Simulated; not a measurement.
**Run report: SiO2, geometry relaxation**

The run: geometry relaxation of SiO2 (I-42d, 6 atoms in the cell). Method and program: DFT PBE, scalar-relativistic, plane waves, PAW, no spin polarisation.

The structure comes from a database or a generator, so it may or may not be a known phase. Figures and captions count atoms from 1; the log counts them from 0 in places.

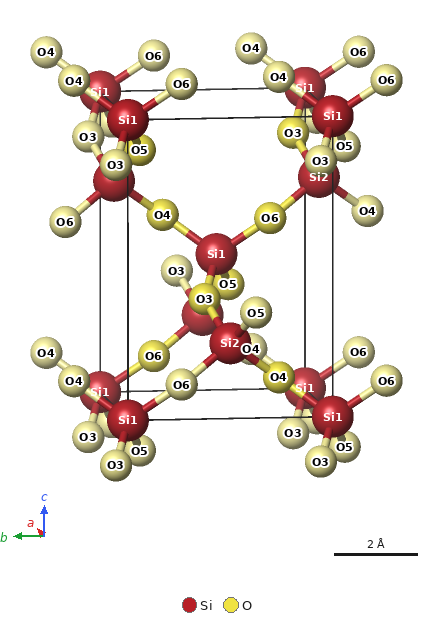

Figure 1. The structure as given in the input (ball-and-stick view of the cell 2 times as large as that of the calculation, set on its symmetry axes, seen at an oblique angle; neighbours outside the cell are drawn fainter; atoms are numbered from 1 in the order of the input). Near neighbours in the crystal (not all of them lie inside the picture): Si has 4 O at 1.63 Å; O has 2 Si at 1.63 Å.

**Results in brief**

```csv
quantity,value
outcome,converged
space group (tolerance 0.01 Å),I-42d (122)
electrons treated,32
free energy,−3548.2094 eV
Fermi energy,3.391 eV
gap on the k-point mesh,5.73 eV
pressure,0.00 GPa
final volume,93.25 Å³
largest force (length of the vector) at the end,0.001 eV/Å
final cell,"a = 5.123 Å, b = 5.123 Å, c = 5.123 Å, α = 121.24°, β = 121.24°, γ = 87.87°"
hardware,"1 thread of AMD EPYC (Zen 3), 189 GiB of memory available, shared host"
wall time,33 s
peak memory,0.36 GiB
```

**Input**
```yaml
crystal:
  lattice:
    - [-2.5137467048, 2.5137467048, 3.6894593404]
    - [2.5137467048, -2.5137467048, 3.6894593404]
    - [2.5137467048, 2.5137467048, -3.6894593404]
  atoms:
    - { symbol: Si, position: [0.0, 0.0, 0.0] }
    - { symbol: Si, position: [0.75, 0.25, 0.5] }
    - { symbol: O, position: [0.9668890694, 0.625, 0.8418890694] }
    - { symbol: O, position: [0.375, 0.2168890694, 0.3418890694] }
    - { symbol: O, position: [0.7831109306, 0.125, 0.1581109306] }
    - { symbol: O, position: [0.875, 0.0331109306, 0.6581109306] }
basis:
  ecutwfc: 420
kpoints:
  mp_grid: { grid: [6, 6, 6] }
hamiltonian:
  xc: pbe
scf:
  occupations: { method: gaussian, width: 0.02 }
output:
  forces: true
  stress: true
  eigenvalues: true
  write_density: true
  write_potential: true
  elf: true
  volumetric_format: npy
relax:
  adjacent_minimum: "off"
  f_tol: 0.01
  max_steps: 80
  cell: { stress_tol: 0.05 }
```

Command:
```bash
dft run input.yaml --threads 1 --pin off --max-ram 2560MiB --backend cpu --events-out ev --progress --plain --runs-dir out
```

**Log**
```
Engine: dft, x86_64-unknown-linux-gnu
Pseudopotentials: kind: paw
Pseudopotential: Si, paw, valence charge 4, recommended cutoff 420 eV (normal), Si.paw
Pseudopotential: O, paw, valence charge 6, recommended cutoff 420 eV (normal), O.paw
Functional definition: PBE
  parameter kappa = 0.804
  parameter beta = 0.06672455060314922
  exchange = pbe_x(kappa = kappa, mu = beta*pi^2/3)
  correlation = pbe_c(beta = beta)
Crystal: 6 atoms, lattice volume = 93.254 Å³
Basis set: ecut = 420 eV, 1849 PW (Γ), exchange–correlation on 72×72×72 points (8 copies of the dense FFT grid, shifted against one another)
Bands: 22, of which v1, the nominal top of the filled ones, is band 16 counted from 1 (15 counted from 0)
Symmetry: 8 space group operations
Space group: I-42d (ITA 122), of the structure as read, at distance tolerance 4.5e-5 Å
k-points: 30 of 216 (time reversal used)
Non-local potential: Si, projectors of the file, l = 0: 2, l = 1: 2, l = 2: 2
Non-local potential: O, projectors of the file, l = 0: 2, l = 1: 2, l = 2: 1
PAW form: soft (Blöchl's): semilocal exchange-correlation on the pseudo side does not see the compensation charge
PAW one-centre angular grid: Si, 110 points (default); XC on 64 Gauss nodes
PAW one-centre angular grid: O, 110 points (default); XC on 64 Gauss nodes
Initial density: superposition of atomic densities (neutral atoms: chi_scale 0, normalization atom), corrected by the library's trained network
Initial wavefunctions: pseudopotential atomic-orbital guess
Functional: x = pbe(κ = 0.804, μ = 0.2195149727645171), c = pbe(β = 0.06672455060314922)
SCF iter   1: F=—  HF=-3548.206263 eV  |F-HF|=—  |Δ(HF+E_count)|=         —  Δρ=9.03e-4  dr2=1.75e-4  ethr=1.77e-3  ⟨swp⟩=7.1  Hψ=3939  notcnv=0
preconditioner: auto → none  [insulator: Δε(μ)=5.728 eV  Ē_g=16.430 eV  σ=0.020 eV  W_gap=1.00  n_scr=14 (ndim 8)  ℏωp=21.8 eV  f_vac=0.265  D(μ)=0.00/eV (n_scr^D=0)  ε∞_Penn≈2.8]
SCF iter   2: F=—  HF=-3548.208884 eV  |F-HF|=—  |Δ(HF+E_count)|=   2.62e-3  Δρ=4.82e-4  dr2=7.67e-5  ethr=5.47e-7  ⟨swp⟩=3.0  Hψ=1773  notcnv=0  defer=45
SCF iter   3: F=—  HF=-3548.209374 eV  |F-HF|=—  |Δ(HF+E_count)|=   4.90e-4  Δρ=1.91e-4  dr2=1.73e-5  ethr=2.40e-7  ⟨swp⟩=2.0  Hψ=1109  notcnv=0  defer=45
SCF iter   4: F=—  HF=-3548.209411 eV  |F-HF|=—  |Δ(HF+E_count)|=   3.67e-5  Δρ=7.60e-5  dr2=3.24e-6  ethr=5.39e-8  ⟨swp⟩=2.0  Hψ=1093  notcnv=0  defer=45
SCF iter   5: F=—  HF=-3548.209411 eV  |F-HF|=—  |Δ(HF+E_count)|=   2.14e-7  Δρ=2.72e-5  dr2=3.71e-7  ethr=1.01e-8  ⟨swp⟩=2.0  Hψ=975  notcnv=0  defer=45
SCF iter   6: F=-3548.209411 eV  HF=-3548.209411 eV  |F-HF|=4.89e-9  |Δ(HF+E_count)|=   4.03e-8  Δρ=5.72e-6  dr2=1.38e-8  ethr=3.13e-10  ⟨swp⟩=14.0  Hψ=4946  notcnv=0
SCF 1 converged in 6 iterations: F = -3548.209411 eV  dr2 = 1.38e-8
  greatest PAW one-centre occupation: 0.861 electrons in one spin orbital (limit 2), on the O atom at site 5 (counted from 0), in its partial waves of l = 0
relax step   1: F+E_penalty+E_count = -3548.20941093 eV  Δ(F+E_penalty+E_count) = +0.000e0 eV  max|allowed force component| = 4.903e-4 eV/Å  Δτ_max = 0.0000 Å  P = +0.004 GPa  Ω = 93.254 Å³  (6 SCF iters, dr2 threshold 1.00e-7 eV, accepted)
Initial density: handed on by an earlier stage of this run
Initial wavefunctions: pseudopotential atomic-orbital guess (no wavefunctions were taken with the density)
iter 1 solved again at ethr=2.24e-7 eV; its pass at ethr=3.10e-3 eV (dr2=7.15e-5 eV) is discarded
SCF iter   1: F=—  HF=-3548.209326 eV  |F-HF|=—  |Δ(HF+E_count)|=         —  Δρ=5.47e-6  dr2=1.09e-8  ethr=2.24e-7  ⟨swp⟩=3.0  Hψ=5969  notcnv=0
eigensolver tolerance schedule: the retry pair's looser diagonalisation over-reported the residual by 6566.74 of it (diagonalisation noise at 0.90 of the residual, at the tolerance the schedule requests for it); recorded, not acted on — ethr = c·dr2/N_el stays at c = 1.0e-1
preconditioner: auto → none  [insulator: Δε(μ)=5.733 eV  Ē_g=16.434 eV  σ=0.020 eV  W_gap=1.00  n_scr=14 (ndim 8)  ℏωp=21.8 eV  f_vac=0.264  D(μ)=0.00/eV (n_scr^D=0)  ε∞_Penn≈2.8]
SCF iter   2: F=—  HF=-3548.209411 eV  |F-HF|=—  |Δ(HF+E_count)|=   8.44e-5  Δρ=2.58e-6  dr2=2.60e-9  ethr=3.40e-11  ⟨swp⟩=3.1  Hψ=1486  notcnv=0
SCF iter   3: F=—  HF=-3548.209411 eV  |F-HF|=—  |Δ(HF+E_count)|=  5.22e-10  Δρ=1.34e-6  dr2=1.15e-9  ethr=8.14e-12  ⟨swp⟩=2.0  Hψ=1136  notcnv=0
SCF iter   4: F=-3548.209411 eV  HF=-3548.209411 eV  |F-HF|=1.91e-11  |Δ(HF+E_count)|=  3.50e-10  Δρ=2.16e-7  dr2=1.76e-11  ethr=1.00e-12  ⟨swp⟩=5.2  Hψ=3667  notcnv=0
SCF 2 converged in 4 iterations: F = -3548.209411 eV  dr2 = 1.76e-11
relax step   2: F+E_penalty+E_count = -3548.20941094 eV  Δ(F+E_penalty+E_count) = -3.263e-9 eV  max|allowed force component| = 5.087e-4 eV/Å  Δτ_max = 0.0000 Å  P = +0.004 GPa  Ω = 93.254 Å³  stress off target by 2.31e-2 GPa  SCF on the basis re-selected at this cell (its energy is not comparable with the rows above)  (4 SCF iters)
```

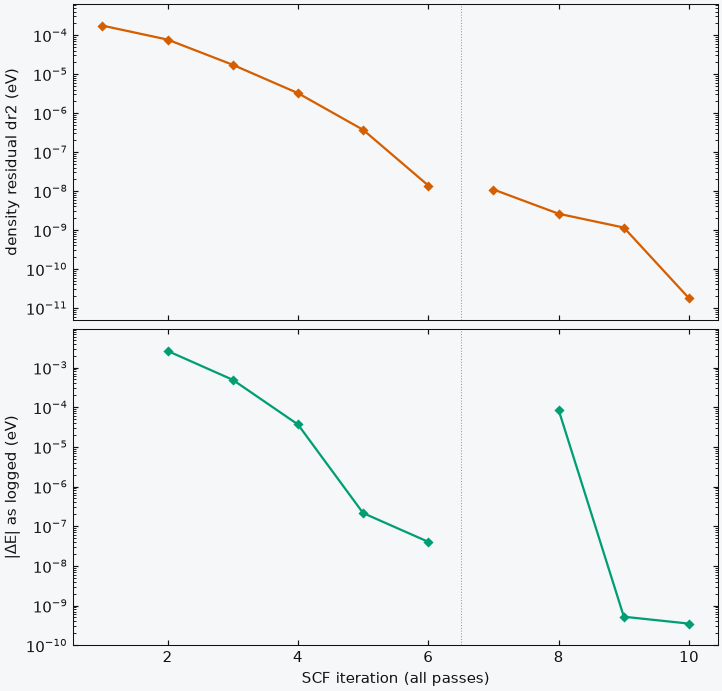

Figure 2. Convergence of the self-consistent field: density residual dr2 and size of the energy change against the SCF iteration. The dotted lines part the SCF passes of the relaxation: geometry steps, rejected trials and re-solves on a re-selected basis. The passes take 6 and 4 iterations.

```
basis re-selected at this cell: Δ(F+E_penalty+E_count) = -3.263e-9 eV, ΔP = -0.000 GPa vs the last step (what re-selecting the basis moved, of the pressure what is left beyond the Pulay correction that the steps carried, after the strain that the cell walked since its last selection, with what the two solves' SCF thresholds leave and, on support functions, any second-order correction that the steps lacked; it is no measure of the basis error at this ecutwfc). This SCF's stress stands 2.31e-2 GPa from its target on what of the cell is left free (relax.cell.stress_tol is 5.00e-2 GPa) and its largest allowed force component is 5.09e-4 eV/Å (relax.f_tol is 1.00e-2 eV/Å): within both
SCF converged after 4 iterations
Free energy (F): -3548.209411 eV
Harris-Foulkes:  -3548.209411 eV  (|F-HF|=1.91e-11)
Internal energy: -3548.209411 eV  (E = F + TS)
E sigma→0 (E₀):  -3548.209411 eV
Fermi energy:    3.390921 eV
--- Per-component energies (eV) ---
  E_band       = -196.276273
  E_kinetic    = 802.617223
  E_local      = -2383.313361  (includes V_loc(G=0)·N_el)
  E_nonlocal   = 239.666646
  E_hartree    = 885.381862
  E_xc         = -407.736303
  E_vxc        = -473.140070  (∫ρ·V_xc dr)
  E_paw        = -1662.205203  (= ΣΔE_a)
  E_vpaw       = -152.880701  (= ΣTr[D̂ρ^β])
  E_aug_tail   = 0.010377  (compensation charges beyond the density's cutoff)
  E_ewald      = -1022.630653
  E_smearing   = -0.000000  (= −TS)
  E_closure    = 0.000000  (closes the sum)
  Σ components = -3548.209411   (vs F -3548.209411, Δ=0.00e0)
--- Forces (eV/Å), atoms counted from 1 ---
  atom   1  Si     0.00000000    -0.00000000     0.00000000
  atom   2  Si     0.00000000     0.00000000     0.00000000
  atom   3  O     -0.00000000    -0.00050872     0.00000000
  atom   4  O     -0.00050872    -0.00000000     0.00000000
  atom   5  O     -0.00000000     0.00050872     0.00000000
  atom   6  O      0.00050872     0.00000000    -0.00000000
  max |Σ_I F_I| component: 2.43e-17 eV/Å
--- Stress (GPa, compression-positive) ---
        0.017255       0.000000       0.000000
        0.000000       0.017255       0.000000
        0.000000       0.000000      -0.023098
  P = ⅓ Tr σ = 0.0038 GPa (0.038 kbar)
--- Band table (eV; the first three rows and the last of 30) ---
  k-point 0: bands = ["-18.5584", "-16.5572", "-16.5572", "-16.5018", "-8.6884", "-4.9419", "-4.9419", "-4.6943", "-1.9341", "-1.5311", "-1.0669", "-1.0669", "-1.0182", "-0.1307", "0.5245", "0.5245", "6.2573", "9.2633", "10.7486", "10.8095", "10.8095", "12.4260"]
  k-point 1: bands = ["-18.4505", "-16.7323", "-16.5625", "-16.5141", "-8.4055", "-5.1790", "-4.8130", "-4.5696", "-2.0036", "-1.4463", "-1.3640", "-1.1164", "-1.0783", "-0.0992", "0.4408", "0.4413", "6.8173", "9.5765", "10.1043", "10.6633", "11.5898", "12.0282"]
  k-point 2: bands = ["-18.1426", "-17.1662", "-16.5702", "-16.5421", "-7.6656", "-5.7994", "-4.5132", "-4.3655", "-2.1431", "-1.8141", "-1.4069", "-1.3896", "-0.8962", "-0.1432", "0.2481", "0.2752", "8.1341", "9.9511", "10.0020", "10.7082", "11.7348", "11.8392"]
  k-point 29: bands = ["-17.6731", "-17.6731", "-16.5871", "-16.5871", "-6.5466", "-6.5466", "-4.3929", "-4.3929", "-1.9065", "-1.9065", "-1.5331", "-1.5331", "-0.9059", "-0.9059", "0.1875", "0.1875", "9.2557", "9.2557", "10.7272", "10.7272", "11.8237", "11.8237"]
--- Relaxed structure (1 steps of the walk, 1 accepted, 1 SCFs on fresh bases) ---
  F+E_penalty+E_count = -3548.20941094 eV   max|allowed force component| = 5.087e-4 eV/Å   (the final SCF, on the basis selected at the relaxed cell)
  cell:  # Å, volume = 93.2536 Å³
    - [-2.5137467048, 2.5137467048, 3.6894593404]
    - [2.5137467048, -2.5137467048, 3.6894593404]
    - [2.5137467048, 2.5137467048, -3.6894593404]
  atoms:
    - { symbol: Si, position: [0.0, 0.0, 0.0] }
    - { symbol: Si, position: [0.75, 0.25, 0.5] }
    - { symbol: O, position: [0.9668890693999999, 0.6249999999999999, 0.8418890693999999] }
    - { symbol: O, position: [0.375, 0.2168890694, 0.34188906939999997] }
    - { symbol: O, position: [0.7831109305999999, 0.12499999999999989, 0.15811093059999998] }
    - { symbol: O, position: [0.8750000000000001, 0.033110930600000005, 0.6581109306000001] }
```

**Trajectory as extended XYZ (Å, eV, eV/Å), 2 frames, from step=1 to step=2**
```
6
Lattice="-2.5137 2.5137 3.6895 2.5137 -2.5137 3.6895 2.5137 2.5137 -3.6895" Properties=species:S:1:pos:R:3:forces:R:3 step=1 energy=-3548.20941 pressure_GPa=0.00
Si    0.0000    0.0000    0.0000    0.0000   0.0000   0.0000
Si    0.0000    2.5137    1.8447    0.0000   0.0000   0.0000
O     1.2569    2.9757    2.7671    0.0000  -0.0005   0.0000
O     0.4620    1.2569    0.9224   -0.0005   0.0000   0.0000
O    -1.2569    2.0518    2.7671    0.0000   0.0005   0.0000
O    -0.4620    3.7706    0.9224    0.0005   0.0000   0.0000
6
Lattice="-2.5137 2.5137 3.6895 2.5137 -2.5137 3.6895 2.5137 2.5137 -3.6895" Properties=species:S:1:pos:R:3:forces:R:3 step=2 energy=-3548.20941 pressure_GPa=0.00
Si    0.0000    0.0000    0.0000    0.0000   0.0000   0.0000
Si    0.0000    2.5137    1.8447    0.0000   0.0000   0.0000
O     1.2569    2.9757    2.7671    0.0000  -0.0005   0.0000
O     0.4620    1.2569    0.9224   -0.0005   0.0000   0.0000
O    -1.2569    2.0518    2.7671    0.0000   0.0005   0.0000
O    -0.4620    3.7706    0.9224    0.0005   0.0000   0.0000
```

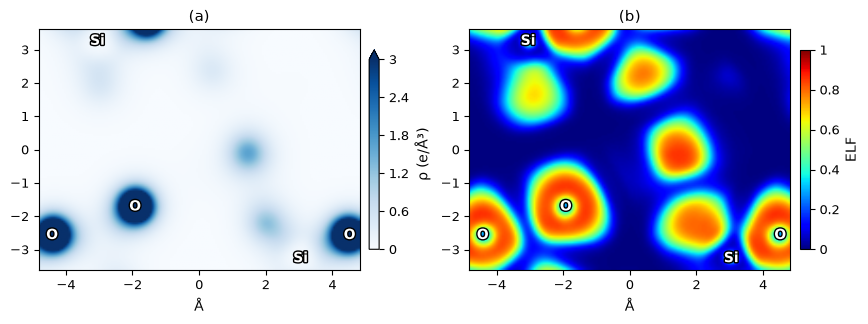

Figure 3. (a) valence pseudo-density; (b) ELF on the (111) plane of the conventional cell. Atoms in the plane: Si and O. The density dies away to nearly zero in the voids. In a PAW calculation such maps are meaningful between the atoms, not at the nuclei.

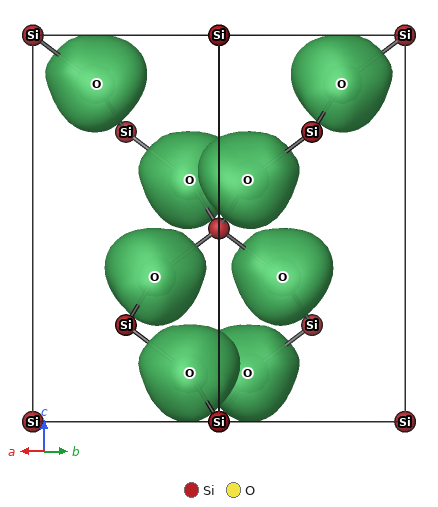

Figure 4. Isosurface of the ELF at 0.7 (green), seen along [110]. Core shells and regions of very low density are left out. Sticks mark near contacts. The outline is the cell set on symmetry axes. Profiles from the grid: Si–O (1.63 Å): the ELF peaks at about 0.85 between the atoms (a shared but strongly polarised pair).

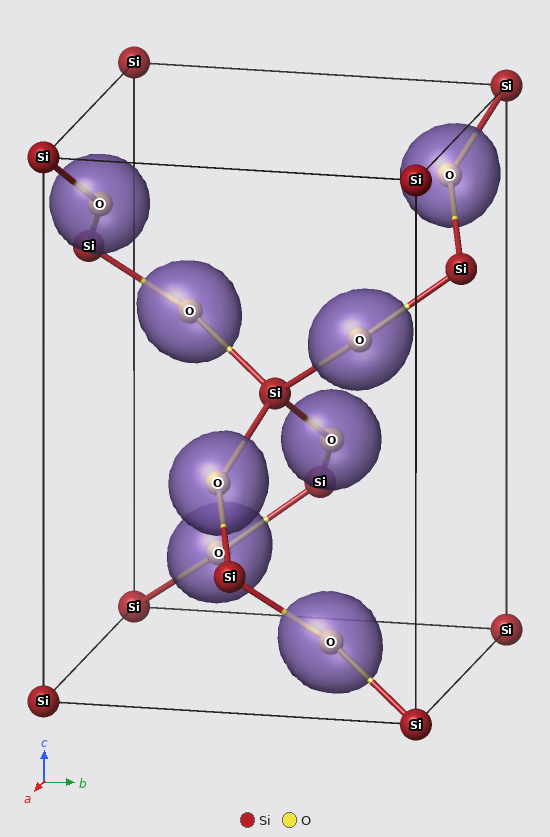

Figure 5. Isosurface of the valence pseudo-density at 1.5 e/Å³ (purple), seen slightly off an axis. Sticks mark near contacts. The outline is the cell set on symmetry axes. At this value the density breaks into separate islands; it holds about 50 % of the electrons treated as valence. It is pinched off along the Si–O (1.63 Å) contacts. On the grid the lowest density along these lines, outside the cores, is 1 e/Å³ (Si–O, 1.63 Å).
